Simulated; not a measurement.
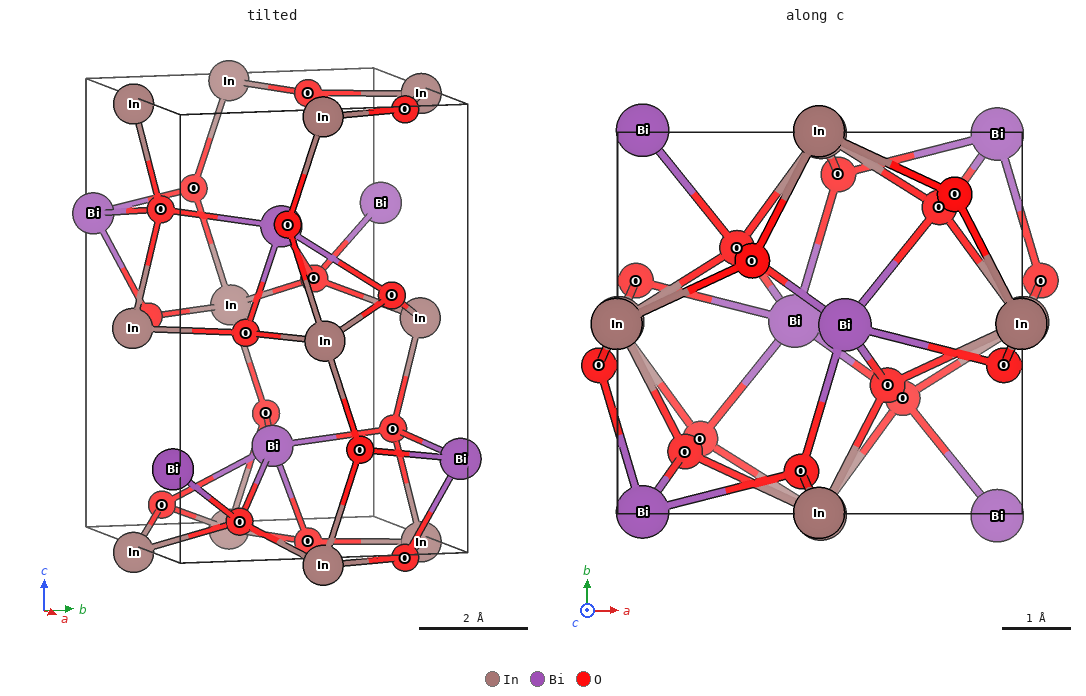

We look at a ball-and-stick model of the crystal slightly off an axis and along the c axis. The wireframe shows the conventional unit cell.

InBiO3, space group Pna2_1 (No. 33), a = 5.965 Å, b = 5.624 Å, c = 8.437 Å, α = 90.00°, β = 90.00°, γ = 90.00°. The structure was taken from a structure listed in the Materials Project. Earlier steps of the study, as a rule a relaxation of our own, may have changed the cell and positions, so they can lie some per cent off the listed ones. It went into a calculation with the program.

This one geometry was computed with an electronic-structure code (DFT, plane waves, PAW) at five levels of theory: PBE0, PBE, r2SCAN, HSE06 and PBE with spin-orbit coupling. It was relaxed beforehand with r2SCAN.

Question: Which level gives the highest pressure at this volume, and what does that say about its equilibrium volume?

Answer: Highest: PBE (5.2 GPa) and PBE with spin-orbit coupling (5.4 GPa), which points to the largest equilibrium volume. Lowest, with the smallest volume: PBE0 (-1.3 GPa) and HSE06 (-1.2 GPa). Levels within 0.5 GPa of each other can't be told apart.

Question: How does the band gap change with the level of theory?

Answer: PBE with spin-orbit coupling: a gap of 2.68 eV, indirect; PBE: a gap of 3.02 eV, indirect; r2SCAN: a gap of 3.50 eV, indirect; HSE06: a gap of 4.22 eV, indirect; PBE0: a gap of 4.93 eV, indirect.

Question: Collect the results in a table.

Answer:
| level | cutoff (eV) | k-mesh of the run's cell | gap (eV) | pressure (GPa) |
| --- | --- | --- | --- | --- |
| PBE0 | 420 | 4×4×2 | 4.93 | -1.3 |
| PBE | 420 | 4×4×4 | 3.02 | 5.2 |
| r2SCAN | 500 | 4×4×4 | 3.50 | 0.0 |
| HSE06 | 420 | 4×4×2 | 4.22 | -1.2 |
| PBE with spin-orbit coupling | 420 | 4×4×4 | 2.68 | 5.4 |

Gaps are taken on the k-mesh, the band path or extra points of each run.

Cost: 5 timed runs behind this (inputs of 20 atoms) took 11 s to 3.2 min of wall time each (median 22 s), on one NVIDIA H100 GPU, with 2 threads of AMD EPYC 7R13 (Zen 3). Among them: r2SCAN single point, 11 s; PBE band structure, 22 s; PBE0 single point, 3.1 min; HSE06 single point, 3.2 min. Each time covers all that its run computed. The hosts were shared, so the times are rough. The program was a development build.
